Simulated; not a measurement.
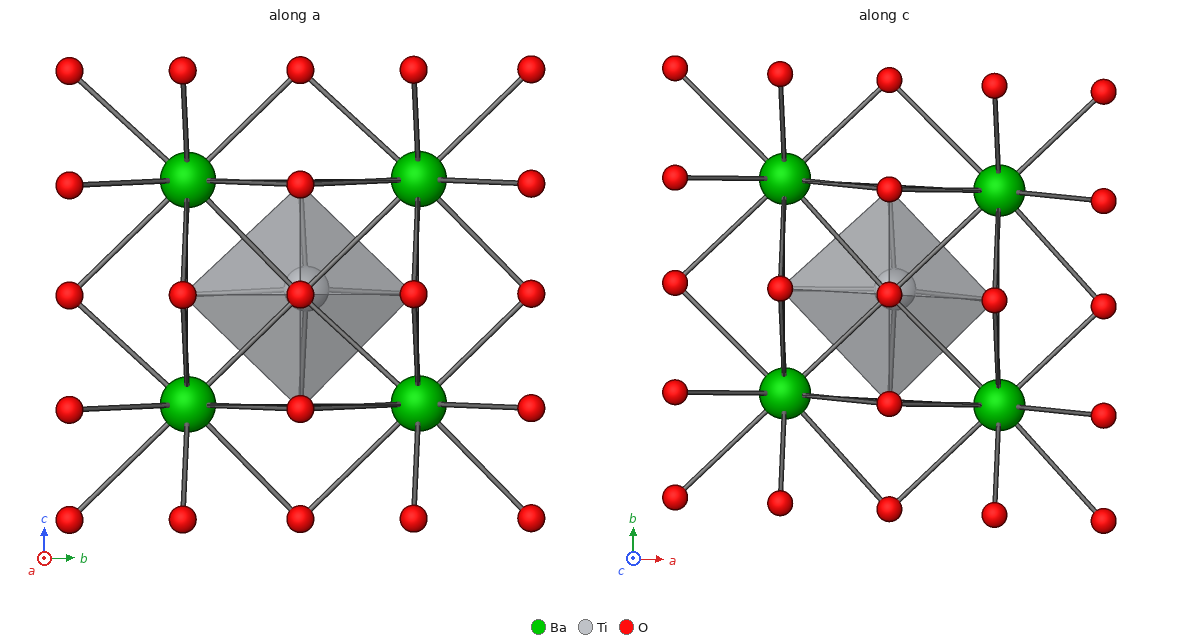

Polyhedral model, viewed along the a axis and along the c axis. One simulation cell is framed, with atoms on its boundary repeated. A few atoms beyond the faces are included.

The program read this input:
```yaml
crystal:
  lattice:
    - [3.0104569043, 1.6397057586, 2.3314328269]
    - [-3.0104569043, 1.6397057586, 2.3314328269]
    - [0.0, -3.2794115171, 2.3314328269]
  atoms:
    - { symbol: Ba, position: [0.0027851043, 0.0027851043, 0.0027851043] }
    - { symbol: Ti, position: [0.5162478494, 0.5162478494, 0.5162478494] }
    - { symbol: O, position: [0.4897536543, 0.4897536543, 0.9801597377] }
    - { symbol: O, position: [0.4897536543, 0.9801597377, 0.4897536543] }
    - { symbol: O, position: [0.9801597377, 0.4897536543, 0.4897536543] }
basis:
  ecutwfc: 500
kpoints:
  mp_grid: { grid: [6, 6, 6] }
hamiltonian:
  xc: r2scan
scf:
  occupations: { method: gaussian, width: 0.05 }
output:
  forces: true
  stress: true
  eigenvalues: true
```
Run as:
```sh
dft run input.yaml --threads 1 --pin off --max-ram 2560MiB --backend cpu --events-out ev --progress --plain --runs-dir out
```

Computational set-up: DFT r2SCAN, scalar-relativistic, plane waves, PAW, a kinetic-energy cutoff of 500 eV, the zone sampled with 6×6×6 points, Gaussian smearing of 0.05 eV, no spin polarisation.

Question: Does it come out as a metal, or with a gap?

Answer: A semiconductor at this level, with a gap of 2.52 eV on the k-mesh (the true edges may lie between mesh points, so the gap can be somewhat smaller).

Question: Which way would the volume go on relaxing?

Answer: The computed pressure is -8.8 GPa (stretched: it would shrink). The stress isn't hydrostatic: its largest component is 16.9 GPa in size.

The structure was taken from a structure as deposited in the Crystallography Open Database. The cell was then strained or its atoms displaced on purpose. It was the input of a calculation with the program.

At this level of theory the cell isn't at rest (stretched, at -9 GPa), so its distances can differ from those at equilibrium, the more so the softer the solid.

Timing: the r2SCAN single point behind this (5 atoms in its input) took 14 s on one thread of Intel Xeon 6975P-C (Granite Rapids), with a peak memory of 0.56 GiB. The host was shared, so the time is rough. The program was a development build.
